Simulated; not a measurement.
The coordinates of a crystal:

```
CELL_PARAMETERS angstrom
2.45617 0.00000 0.00000
-1.22809 2.12711 0.00000
0.00000 0.00000 8.52380
ATOMIC_POSITIONS crystal
C 0.33333 0.66667 0.50000
C 0.66667 0.33333 0.50000
```

> Summarise the structure in words.

The element is carbon. The cell holds two atoms. Each C atom is coordinated by three C in a trigonal planar arrangement at 1.42 Å. The contacts within bonding distance build C layers parallel to (001).

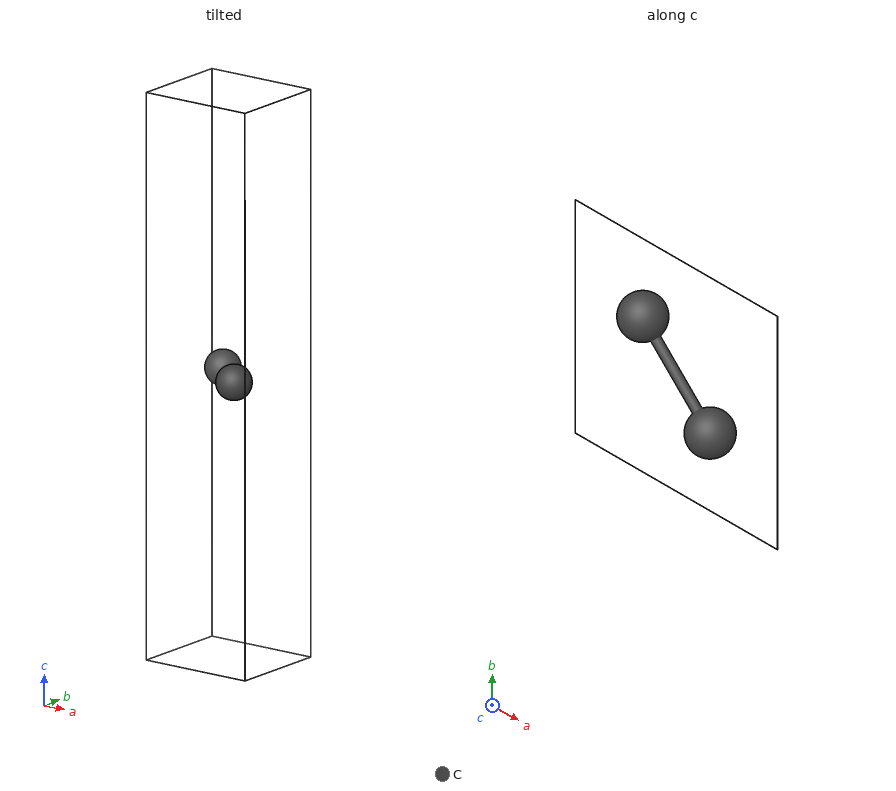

An orthographic ball-and-stick view of the structure, slightly off an axis and along the c axis. The simulation cell is drawn as a box.

It goes back to a structure listed in the Materials Project. Earlier steps of the study may have refined or changed the cell and positions. The program was used for an electronic-structure calculation on it.

Timing: a run of the LDA single point behind this (2 atoms in its input) took 19 s of wall time on one thread of Intel Xeon at 2.5 GHz (Skylake/Cascade Lake), with a peak memory of 0.38 GiB. The host was shared with other jobs. The program was a development build.
